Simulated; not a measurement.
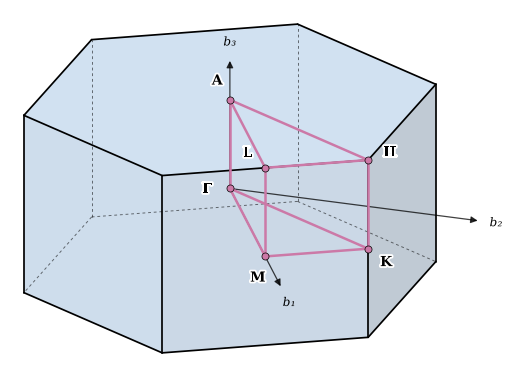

Crystal: ZnSe, the end point of a relaxation with DFT, PBE, plane waves, PAW; the starting structure was generated, so it need not be a known form of this composition. The figure shows the first Brillouin zone with its special points and a band path. All values are computed from the atomic coordinates in the standard setting (tolerance 0.002 Å).

Labels and path follow the convention of Hinuma et al. (2017), as computed by seekpath; the arrows show the directions of the reciprocal primitive vectors b₁, b₂, b₃.

What lattice type do the shape and the labels point to?

A primitive hexagonal lattice (hP; extended symbol hP2). The zone is a hexagonal prism in its combinatorial type: 8 faces (6 with 4 edges, 2 with 6 edges), 18 edges, 12 vertices.

Write the standard path through the labelled points.

Γ–M–K–Γ–A–L–H–A | L–M | H–K

Time and hardware: a run of the PBE relaxation behind this (4 atoms in its input) took 73 s (wall time) on 2 threads (processor not recorded). The program was a development build.
